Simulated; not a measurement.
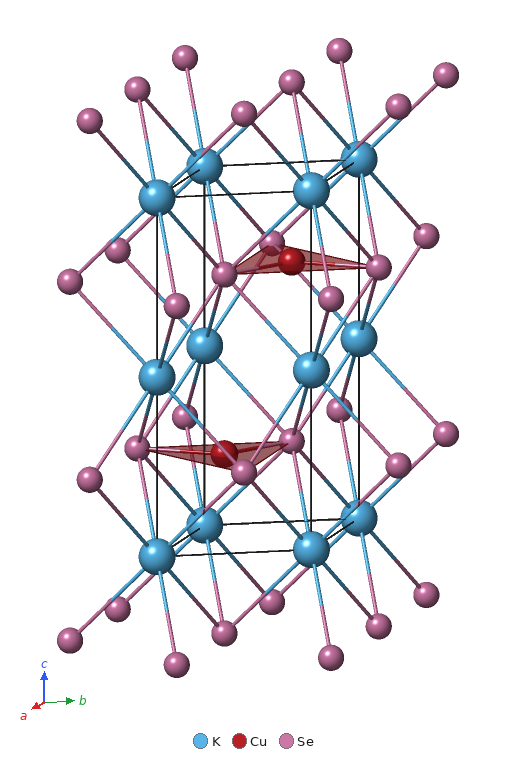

The image is a polyhedral drawing of a crystal, viewed slightly off an axis. One conventional unit cell is framed, with atoms on its boundary repeated. Some neighbours outside the box are added.

KCuSe, ZrBeSi type, space group P6_3/mmc (No. 194), a = 4.156 Å, b = 4.156 Å, c = 9.647 Å, α = 90.00°, β = 90.00°, γ = 120.00°. The model was built from a structure as deposited in the Crystallography Open Database. Earlier steps of the study may have refined or changed the cell and positions. It was run through an electronic-structure code as a DFT input.

This one geometry was computed with an electronic-structure code (DFT, plane waves, PAW) at six levels of theory: PBE0, PBE with spin-orbit coupling, HSE06, r2SCAN, PBE and LDA. It was relaxed beforehand with r2SCAN.

Q: Which level gives the highest pressure at this volume, and what does that say about its equilibrium volume?

A: Highest: PBE0 (1.1 GPa), PBE with spin-orbit coupling (1.5 GPa), HSE06 (1.2 GPa) and PBE (1.5 GPa), which points to the largest equilibrium volume. Lowest, with the smallest volume: LDA (-3.2 GPa). Levels within 0.5 GPa of each other can't be told apart.

Q: How does the band gap change with the level of theory?

A: LDA: a gap of 0.09 eV, direct; PBE with spin-orbit coupling: a gap of 0.22 eV, direct; PBE: a gap of 0.24 eV, direct; r2SCAN: a gap of 0.61 eV, direct; HSE06: a gap of 1.35 eV, direct; PBE0: a gap of 2.00 eV, direct.

Q: Collect the results in a table.

A:
| level | cutoff (eV) | k-mesh of the run's cell | gap (eV) | pressure (GPa) |
| --- | --- | --- | --- | --- |
| PBE0 | 420 | 6×6×2 | 2.00 | 1.1 |
| PBE with spin-orbit coupling | 420 | 12×12×4 | 0.22 | 1.5 |
| HSE06 | 420 | 6×6×2 | 1.35 | 1.2 |
| r2SCAN | 500 | 12×12×4 | 0.61 | 0.0 |
| PBE | 420 | 12×12×4 | 0.24 | 1.5 |
| LDA | 420 | 12×12×4 | 0.09 | -3.2 |

Gaps are taken on the k-mesh or band path of each run.

Cost: 6 timed runs behind this (inputs of 6 atoms) took 12 s to 2.1 min of wall time each (median 40 s), on 2 threads of AMD EPYC 7R13 (Zen 3), plus one NVIDIA H100 GPU for 3 of the runs. Of these: LDA single point, 12 s on 2 threads; PBE band structure, 20 s on 2 threads; r2SCAN single point, 25 s on 2 threads; HSE06 single point, 74 s on one NVIDIA H100 GPU, with 2 threads; PBE0 single point, 2.1 min on one NVIDIA H100 GPU, with 2 threads. This isn't a like-for-like benchmark. The hosts were shared, and the program was a development build.
